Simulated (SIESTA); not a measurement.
# Energy of TiSe along an even scaling of the cell

System: TiSe (P6₃/mmc, 4 atoms in the cell).
Method: Kohn-Sham DFT of a periodic cell, PBEsol, PseudoDojo 0.4 standard, converted to PSML, no spin polarisation (SIESTA 5.4.2).

The 7 runs differ only in the geometry, by an even scaling of the cell at fixed fractional positions. The structure derives from an entry of the Crystallography Open Database.

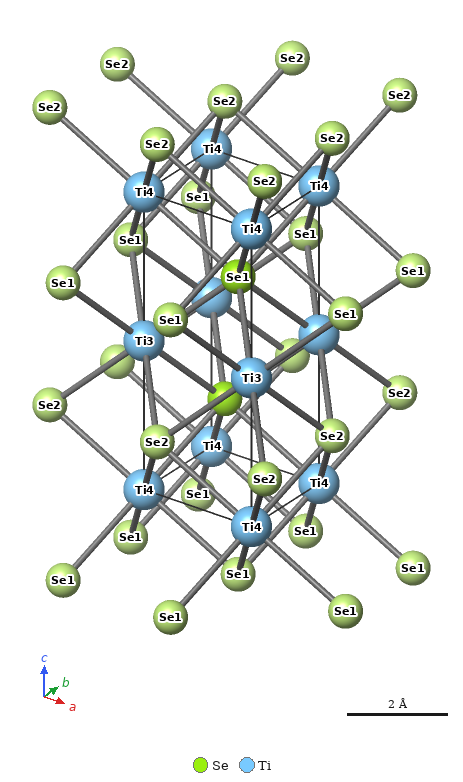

Figure 1. The structure of run 4 (ball-and-stick view of the cell of the calculation, seen slightly off an axis; neighbours outside the cell are drawn fainter; atoms are numbered from 1 in the order of the input). An atom can appear more than once, as a periodic image.

**Input of run 4**
```
SystemName                      TiSe
SystemLabel                     TiSe
NumberOfSpecies                 2
NumberOfAtoms                   4
%block ChemicalSpeciesLabel
  1  34 Se
  2  22 Ti
%endblock ChemicalSpeciesLabel

LatticeConstant                 1.0 Ang
%block LatticeVectors
     3.5590000000     0.0000000000     0.0000000000
    -1.7795000000     3.0821844121     0.0000000000
     0.0000000000     0.0000000000     6.2200000000
%endblock LatticeVectors
AtomicCoordinatesFormat         Fractional
%block AtomicCoordinatesAndAtomicSpecies
     0.6666666667     0.3333333333     0.7500000000  1  Se
     0.3333333333     0.6666666667     0.2500000000  1  Se
     0.0000000000     0.0000000000     0.5000000000  2  Ti
     0.0000000000     0.0000000000     0.0000000000  2  Ti
%endblock AtomicCoordinatesAndAtomicSpecies

%block kgrid.MonkhorstPack
    9   0   0  0.0
    0   9   0  0.0
    0   0   5  0.0
%endblock kgrid.MonkhorstPack
XC.Functional                   GGA
XC.Authors                      PBEsol
PAO.BasisSize                   DZP
PAO.EnergyShift                 0.003 Ry
Mesh.Cutoff                     800 Ry
OccupationFunction              FD
ElectronicTemperature           0.05 eV
MaxSCFIterations                120
SCF.MustConverge                false
SCF.Mixer.Method                Pulay
SCF.Mixer.Weight                0.25
SCF.Mixer.History               8
SCF.DM.Tolerance                5.0e-05
SCF.H.Tolerance                 1.0e-03 eV
WriteForces                     true
Charge.Mulliken                 end
%block PAO.Basis
  Se 4
  n=4 0 2
    5.129 0.000
  n=4 1 2
    6.708 0.000
  n=3 2 2
    2.662 0.000
  n=4 2 1
    6.708
  Ti 5
  n=3 0 2
    3.151 0.000
  n=4 0 2
    8.703 0.000
  n=3 1 2
    3.568 0.000
  n=4 1 1
    8.703
  n=3 2 2
    6.267 0.000
%endblock PAO.Basis
```

Command:
```bash
siesta TiSe.fdf > TiSe.out 2>&1
```

Run 6 differs from it as follows:
```diff
-     3.5590000000     0.0000000000     0.0000000000
-    -1.7795000000     3.0821844121     0.0000000000
-     0.0000000000     0.0000000000     6.2200000000
+     3.6058343182     0.0000000000     0.0000000000
+    -1.8029171591     3.1227441214     0.0000000000
+     0.0000000000     0.0000000000     6.3018514918
```

**Results, with one run withheld**

```csv
run,volume per atom (Å³),"free energy per atom, from the lowest run given (meV)",pressure (GPa)
1,16.034,44.57,11.69
2,16.375,23.53,8.15
3,16.716,9.64,5.01
4,17.058,2.01,2.20
5,17.399,0.00,−0.25
6,17.740,?,?
7,18.081,10.71,−4.59
```

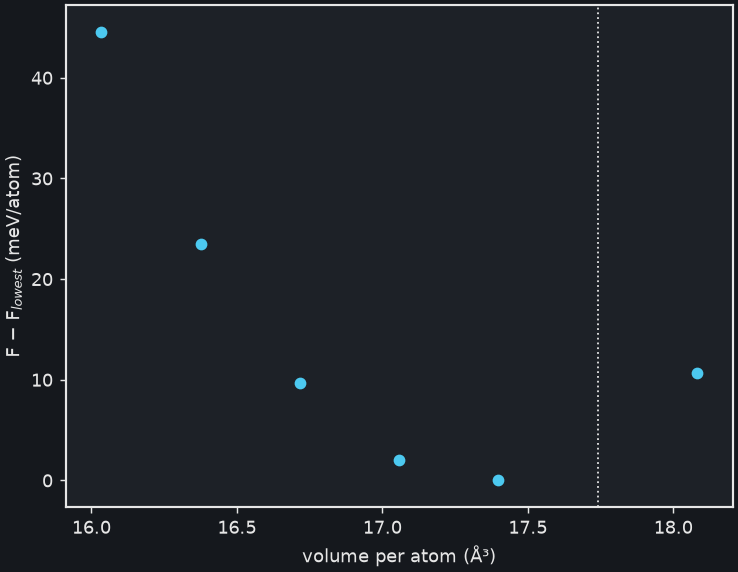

Figure 2. Free energy per atom of the runs given; the dotted line marks run 6.

Estimate the energy of run 6 from the others.

A cubic polynomial in V^(−2/3) (the Birch–Murnaghan form), fitted to the 6 runs given, misses them by at most 0.03 meV per atom. With x = V^(−2/3) − 0.15172 Å⁻², it reads F = 4.3208 + 3428.5 x + 6.8114e+05 x² + 1.5131e+06 x³ (meV per atom). At run 6 it gives 3.11 meV per atom, and the run itself gives 3.06. The slope of the fit gives a pressure −dF/dV of −2.55 GPa there, and the run prints −2.57 GPa. The fit has its minimum at 17.355 Å³ per atom, where V d²F/dV² gives 122 GPa. Cell shape and fractional positions are held, so this is the stiffness under even scaling; the relaxed bulk modulus wasn't computed.

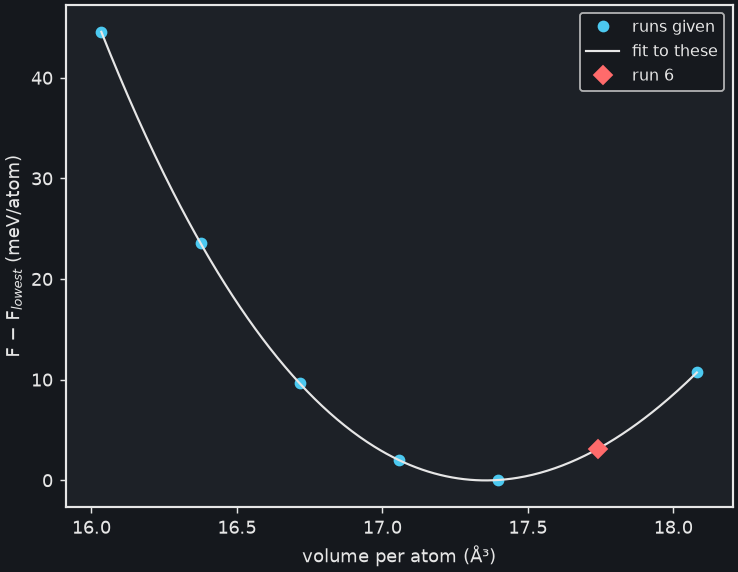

Figure 3. The fit and the withheld run.

**Some lines of the output (run 6)**
```
[...]
outcell: Cell volume (Ang**3)        :     70.9595
stepf: Fermi-Dirac step function
siesta: Etot    =     -9820.735703
siesta: FreeEng =     -9820.769160
        iscf     Eharris(eV)        E_KS(eV)     FreeEng(eV)     dDmax    Ef(eV) dHmax(eV)
siesta: E_KS(eV) =            -9821.2247
siesta: E_KS - E_eggbox =     -9821.2247
siesta: Etot    =     -9821.224736
siesta: FreeEng =     -9821.262486
siesta:         Fermi =      -4.780646
siesta: Cell volume =         70.959465 Ang**3
    Orbital volume contribution        =           4.378389 eV
```

Notes: Points of doubt noted for this run: mulliken charges mean little with such far-reaching orbitals. With a small basis of atomic orbitals these values can differ much from converged plane-wave results.

Timing: 7 timed runs behind this (PBEsol single point; inputs of 4 atoms) took 92 s to 2.1 min of wall time each (median 1.9 min), on one thread of Arm Neoverse V1. Launch command of the longest: `siesta < TiSe.fdf > TiSe.out 2>&1`. The hosts were shared with other jobs, which can slow a run.
